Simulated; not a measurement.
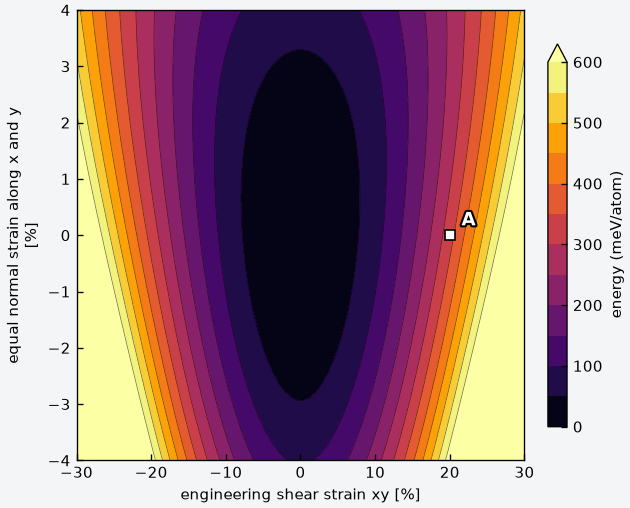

Rh (Fm-3m, No. 225; 1 atom in the cell). The energy is mapped over two homogeneous strains (x, y and z along the cube axes). First axis: engineering shear strain xy. Second axis: equal normal strain along x and y. Nothing is relaxed (symmetry fixes all fractional coordinates). The scan uses a 7 × 7 grid; 28 points were computed and 21 follow by symmetry. Points are written as (first, second). Energies are in meV/atom, from the lowest grid point. The calculation used DFT PBE, scalar-relativistic, plane waves, PAW. Settings: cutoff 420 eV, k-mesh 20×20×20, gaussian smearing 0.15 eV, no spin polarisation.

In the figure: filled contours, one colour for all values above the top of the scale, the point A. Between grid points the surface is interpolated.

**Which way does the force act at A, and how strong is it?**

A, at (20 %, 0.00 %), is not a stationary point. The computed force is 34 meV/atom for each 1 % towards smaller values of engineering shear strain xy and 43 meV/atom for each 1 % towards larger values of the second coordinate.

PAW datasets: the set soft_1.

Timing: the run behind this needed 6.1 min on one thread of Arm Neoverse V1. The command was `dft run input.yaml --threads 1 --pin off --max-ram 2048MiB --backend cpu --events-out ev --progress --plain --runs-dir out`. The host was shared with other jobs. The program was a development build.
